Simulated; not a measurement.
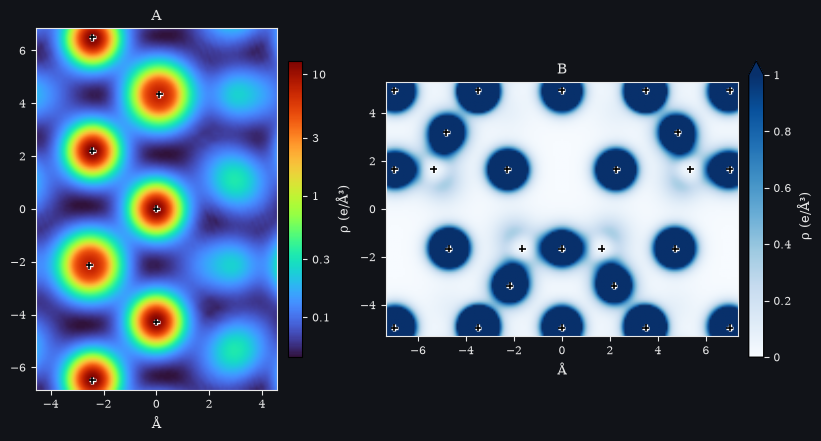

The valence pseudo-density of 2 systems, each on a plane through atoms (crosses mark nuclei in the plane).

These are results of DFT r2SCAN, scalar-relativistic, plane waves, PAW, not measurements.

System 1: K3LuSi2O7, the (110) plane of the conventional cell. Space group P6₃/mmc; not relaxed (largest force 0.4 eV/Å).

```yaml
crystal:
  lattice:
    - [5.71505, 0.00000, 0.00000]
    - [-2.85753, 4.94938, 0.00000]
    - [0.00000, 0.00000, 13.99744]
  atoms:
    - { symbol: K, position: [0.00000, 0.00000, 0.25000] }
    - { symbol: K, position: [0.00000, 0.00000, 0.75000] }
    - { symbol: K, position: [0.33333, 0.66667, 0.08784] }
    - { symbol: K, position: [0.66667, 0.33333, 0.58784] }
    - { symbol: K, position: [0.33333, 0.66667, 0.41216] }
    - { symbol: K, position: [0.66667, 0.33333, 0.91216] }
    - { symbol: Lu, position: [0.00000, 0.00000, 0.00000] }
    - { symbol: Lu, position: [0.00000, 0.00000, 0.50000] }
    - { symbol: Si, position: [0.66667, 0.33333, 0.13161] }
    - { symbol: Si, position: [0.33333, 0.66667, 0.63161] }
    - { symbol: Si, position: [0.66667, 0.33333, 0.36839] }
    - { symbol: Si, position: [0.33333, 0.66667, 0.86839] }
    - { symbol: O, position: [0.35436, 0.17718, 0.09499] }
    - { symbol: O, position: [0.17718, 0.35436, 0.59499] }
    - { symbol: O, position: [0.82282, 0.17718, 0.09499] }
    - { symbol: O, position: [0.64564, 0.82282, 0.59499] }
    - { symbol: O, position: [0.82282, 0.64564, 0.09499] }
    - { symbol: O, position: [0.17718, 0.82282, 0.59499] }
    - { symbol: O, position: [0.82282, 0.64564, 0.40501] }
    - { symbol: O, position: [0.64564, 0.82282, 0.90501] }
    - { symbol: O, position: [0.82282, 0.17718, 0.40501] }
    - { symbol: O, position: [0.17718, 0.35436, 0.90501] }
    - { symbol: O, position: [0.35436, 0.17718, 0.40501] }
    - { symbol: O, position: [0.17718, 0.82282, 0.90501] }
    - { symbol: O, position: [0.66667, 0.33333, 0.25000] }
    - { symbol: O, position: [0.33333, 0.66667, 0.75000] }
```

System 2: In5Bi3, the (100) plane of the conventional cell. Space group I4/mcm.

```
In Bi
1.0
     8.43441    0.00000    0.00000
     0.00000    8.43441    0.00000
     0.00000    0.00000   12.98426
In Bi
20 12
Direct
  0.14406 0.64406 0.16492
  0.64406 0.14406 0.66492
  0.35594 0.14406 0.16492
  0.85594 0.64406 0.66492
  0.85594 0.35594 0.16492
  0.35594 0.85594 0.66492
  0.14406 0.35594 0.66492
  0.64406 0.85594 0.16492
  0.14406 0.35594 0.33508
  0.64406 0.85594 0.83508
  0.35594 0.85594 0.33508
  0.85594 0.35594 0.83508
  0.35594 0.14406 0.83508
  0.85594 0.64406 0.33508
  0.64406 0.14406 0.33508
  0.14406 0.64406 0.83508
  0.00000 0.00000 0.00000
  0.50000 0.50000 0.50000
  0.00000 0.00000 0.50000
  0.50000 0.50000 0.00000
  0.34306 0.84306 0.00000
  0.84306 0.34306 0.50000
  0.15694 0.34306 0.00000
  0.65694 0.84306 0.50000
  0.65694 0.15694 0.00000
  0.15694 0.65694 0.50000
  0.34306 0.15694 0.50000
  0.84306 0.65694 0.00000
  0.00000 0.00000 0.25000
  0.50000 0.50000 0.75000
  0.00000 0.00000 0.75000
  0.50000 0.50000 0.25000
```

### Which map belongs to which system?

Panel A is system 2, In5Bi3: the plane holds In and Bi. In–In (3.28 Å): the density is about 0.14 e/Å³ at the midpoint. Panel B is system 1, K3LuSi2O7: the plane holds K, Lu, Si and O. Si–O (1.63 Å): ρ is about 1.3 e/Å³ halfway.

Wall time of the runs: r2SCAN single point (26 atoms), 2.3 min on 8 threads of Arm Neoverse V1; r2SCAN cell relaxation (16 atoms), 2.4 min on 8 threads of Intel Xeon 6975P-C (Granite Rapids). Launch command: `dft run input.yaml --threads 8 --pin off --max-ram 22528MiB --backend cpu --events-out ev --progress --plain --runs-dir out`. This isn't a like-for-like benchmark. The hosts were shared, and the program was a development build.
